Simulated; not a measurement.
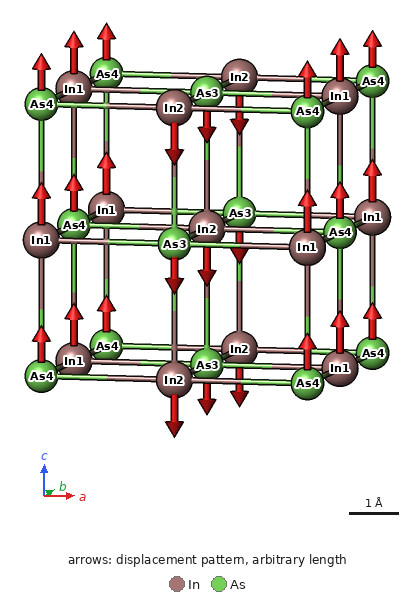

The lowest mode of solid InAs, space group Fm-3m (No. 225), at the zone centre of a doubled cell. Displacements are drawn as red arrows; their common scale and sign are arbitrary. A ball-and-stick model of the conventional cell (2 times the calculation's cell), seen slightly off an axis. Lengths and directions refer to the drawn axes.

Level of theory: DFT PBEsol, scalar-relativistic, plane waves, PAW.

Input
```yaml
crystal:
  lattice:
    - [0.0, -2.8264640422, -2.8264640422]
    - [0.0, 2.8264640422, -2.8264640422]
    - [5.6529280843, 0.0, 0.0]
  atoms:
    - { symbol: In, position: [0.5, 0.5, 0.0] }
    - { symbol: In, position: [0.0, 0.0, 0.5] }
    - { symbol: As, position: [0.5, 0.5, 0.5] }
    - { symbol: As, position: [0.0, 1.0, 0.0] }
basis:
  ecutwfc: 420
kpoints:
  mp_grid: { grid: [16, 16, 12] }
hamiltonian:
  xc: pbesol
scf:
  occupations: { method: gaussian, width: 0.15 }
output:
  eigenvalues: true
phonons:
  method: fd
  supercell: [1, 1, 1]
  amplitude: 0.02
  eigenvectors: true
  dielectric: false
```

Run as
```bash
dft run input.yaml --threads 2 --pin off --max-ram 5120MiB --backend cpu --events-out ev --progress --plain --runs-dir out
```

> Is this crystal at a minimum with respect to the drawn distortion?

Yes: this softest mode has a real frequency, and so have all others here. That speaks for this wave vector alone: the rest of the zone isn't judged here. This is a doubly degenerate mode (one member of the set is drawn) at 30 cm⁻¹, the lowest level (the three translations aside). All motion is along c; atoms of one kind move against one another, with no net shift of any sublattice; it mainly bends the As–In bonds; the kinetic energy is shared as In 67 %, As 33 %. It changes sign from one half of the doubled cell to the other: it belongs to the zone boundary, q = (0, 1/2, 1/2) in the reciprocal vectors of the undoubled cell.

The PBEsol phonon run behind this needed 11 min of wall time on 2 threads of Intel Xeon at 2.5 GHz (Skylake/Cascade Lake), with a peak memory of 2.2 GiB. The host was shared, so the time is rough. The program was a development build.
